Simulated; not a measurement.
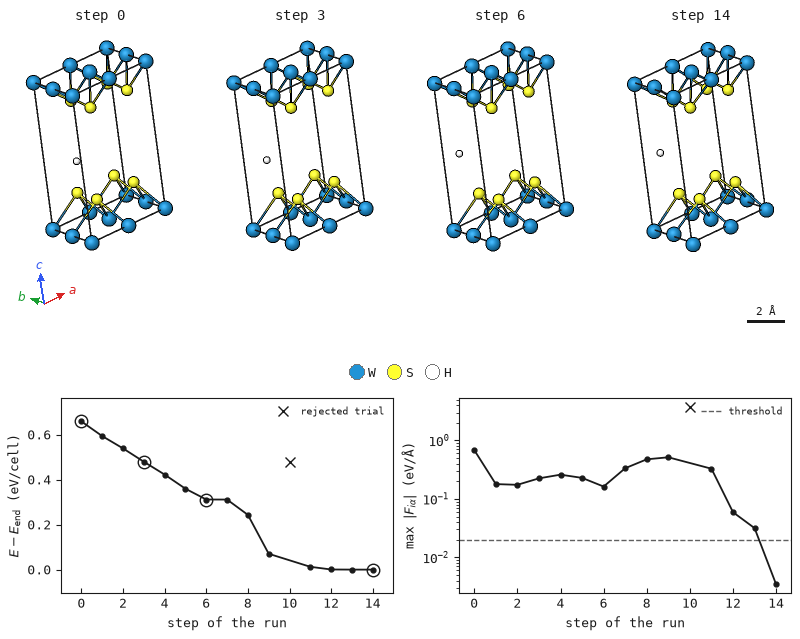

Frames of a relaxation of a defect cell of composition HW4S8 (cell charge −1), marked on the history of the run. A ball-and-stick model of the cell of the calculation, reduced to other axes, seen slightly off an axis. Lengths and directions refer to the drawn axes.

Case: H interstitial, charge -1, atoms relaxed.

Method: DFT PBE, scalar-relativistic, plane waves, PAW. Set-up: plane-wave cutoff 420 eV; k-point mesh 3 × 3 × 3; occupations gaussian; smearing width 0.02 eV; no spin polarisation; atoms relaxed in a fixed cell; force threshold 0.02 eV/Å; at most 60 steps.

> Describe the path.

Over 13 accepted moves (14 points after the start) the energy falls by 0.659 eV per cell of the calculation. The largest force component goes from 0.68 to 0.0034 eV/Å. The line search rejected the trial step at point 10 of the run, counted from 0. The largest move is that of the H atom, 1.23 Å along [−2 0 1]. By element the largest moves are H 1.23 Å, S 0.39 Å, W 0.16 Å. The cell doesn't change. Near-neighbour distances that change, for instance: H–S 2.525 → 1.449 Å, S–W 2.420 → 2.897 Å, W–W 3.188 → 3.275 Å, W–W 3.188 → 3.101 Å. New near contacts form, among them: H–S (2.52 → 1.45 Å). Bond angles that change, for instance: W–S–W 82.4° → 72.9°, S–W–S 81.0° → 88.8°, S–W–S 135.3° → 141.7°. The run took 54 s on 4 threads of Intel(R) Xeon(R) 6975P-C (Granite Rapids), on a shared host, peak memory 0.85 GiB. From step 0 to 3: the H atom moves most (0.57 Å), energy −0.179 eV per cell of the calculation. From step 3 to 6: the H atom moves most (0.57 Å), energy −0.168 eV per cell of the calculation. From step 6 to 14: the H atom moves most (0.34 Å), energy −0.312 eV per cell of the calculation.

| step | E − E(0), meV/atom | largest force component, eV/Å | note |
| --- | --- | --- | --- |
| 0 | 0.00 | 0.6837 |  |
| 1 | -5.00 | 0.1792 |  |
| 2 | -9.21 | 0.1741 |  |
| 3 | -13.78 | 0.2246 |  |
| 4 | -18.16 | 0.2596 |  |
| 5 | -23.00 | 0.2288 |  |
| 6 | -26.69 | 0.1626 |  |
| 7 | -26.70 | 0.3347 |  |
| 8 | -31.93 | 0.4752 |  |
| 9 | -45.24 | 0.5146 |  |
| 10 | -13.77 | 3.7785 | rejected |
| 11 | -49.69 | 0.3282 |  |
| 12 | -50.61 | 0.0592 |  |
| 13 | -50.65 | 0.0316 |  |
| 14 | -50.66 | 0.0034 |  |

Limits of the set-up: the periodic images lie only 6.4 Å apart, so the values are limited by the cell's size; the cell is charged, on a uniform background, and energies carry no finite-size correction.
